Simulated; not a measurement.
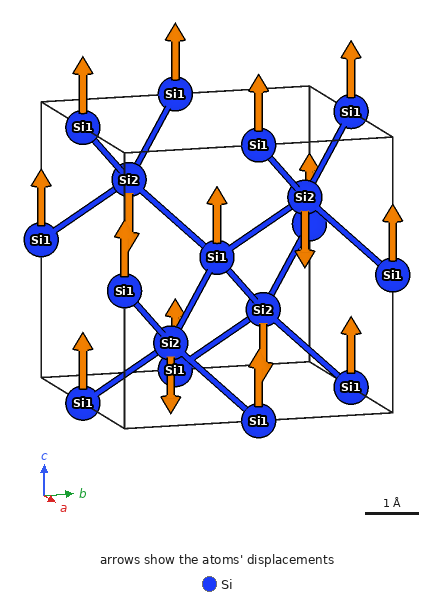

The lowest optical mode of crystalline Si relaxed at 7 GPa, space group Fd-3m (No. 227), at the zone centre. Displacements are drawn as orange arrows; their common scale and sign are arbitrary. The picture is a ball-and-stick view of the conventional cell (4 times the calculation's cell), seen slightly off an axis. Lengths and directions refer to the drawn axes.

Computed with DFT PBE, scalar-relativistic, plane waves, PAW. Settings: plane-wave cutoff 420 eV; k-point mesh 12 × 12 × 12; occupations fixed; target pressure 7 GPa; no spin polarisation.

Frequencies are those without the non-analytic (LO–TO) term.

Question: Is the structure stable against all modes at this point?

Answer: Yes: this softest mode has a real frequency, and so have all others here. That speaks for this wave vector alone: the rest of the zone isn't judged here. This is the T₂g mode (triply degenerate; one member of the set is drawn) at 537 cm⁻¹, the only optical level, Raman-active by symmetry. All motion is along c; atoms of one kind move against one another, with no net shift of their sublattice.

Run time: the PBE phonon run behind this took 48 s of wall time on one thread of Arm Neoverse V2, with a peak memory of 0.59 GiB. Launch command: `dft run input.yaml --threads 1 --pin off --max-ram 3072MiB --backend cpu --events-out ev --progress --plain --runs-dir out`. The host was shared, so the time is rough. The program was a development build.
